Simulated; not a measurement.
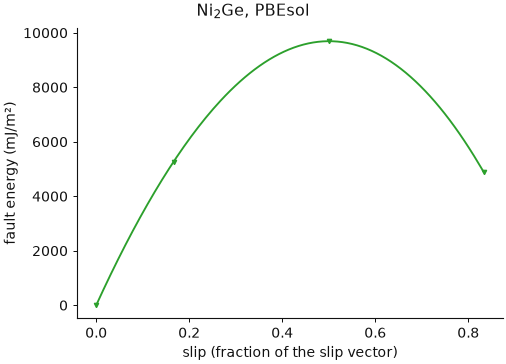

The picture above shows the fault energy against slip for Ni₂Ge, space group P6_3/mmc (No. 194).

The given structure:
```xyz
12
Lattice="-3.9720 0.0000 0.0000 -1.9860 -3.4398 0.0000 0.0000 0.0000 10.0281" Properties=species:S:1:pos:R:3 pbc="T T T"
Ni   -3.9720   -2.2932    0.6268
Ni   -3.9720   -2.2932    5.6408
Ni   -1.9860   -1.1466    3.1338
Ni   -1.9860   -1.1466    8.1478
Ni    0.0000    0.0000    9.4014
Ni    0.0000    0.0000    4.3873
Ni    0.0000    0.0000    1.8803
Ni    0.0000    0.0000    6.8943
Ge   -3.9720   -2.2932    3.1338
Ge   -3.9720   -2.2932    8.1478
Ge   -1.9860   -1.1466    0.6268
Ge   -1.9860   -1.1466    5.6408
```

Computed with an electronic-structure code: rigid slide of a crystal across a plane by tilting cell vector c, one fault a cell, unrelaxed, by plane-wave density functional theory with PAW datasets, free energies less that of the undisturbed cell; scalar-relativistic. Level: PBEsol, no spin polarisation.

| setting | value |
| --- | --- |
| wave cutoff | 420 eV |
| k mesh | 14×14×5 |
| occupations | Gaussian |
| smearing width | 0.15 eV |
| k shift | (0, 0, 0) (mesh steps) |
| start | relaxed |
| height of the cut | 0 (fraction of cell vector c) |
| slip vector | (1, 1) (multiples of cell vectors a and b) |

From this curve and the settings, what does the calculation give for the shear traction at the same points?

The shear traction goes from 0 GPa at slip 0.0000 to −153 GPa at 0.8333, not monotonically, with a high of 139 GPa at 0.1667.

| slip (fraction of the slip vector) | shear traction (GPa) |
| --- | --- |
| 0.0000 | 0 |
| 0.1667 | 139 |
| 0.5000 | 20 |
| 0.8333 | −153 |

Caveats: atoms far too close at some points of the scan; no spin polarisation, a magnetic state may lie lower.

Cost: 4 of the runs behind this (PBEsol single point; inputs of 12 atoms) took 33 s to 4.8 min of wall time each, on 2 threads of Arm Neoverse V2. Launch command: `dft run input.yaml --threads 2 --pin off --max-ram 5120MiB --backend cpu --events-out ev --progress --plain --runs-dir out`. The hosts were shared with other jobs. The program was a development build.
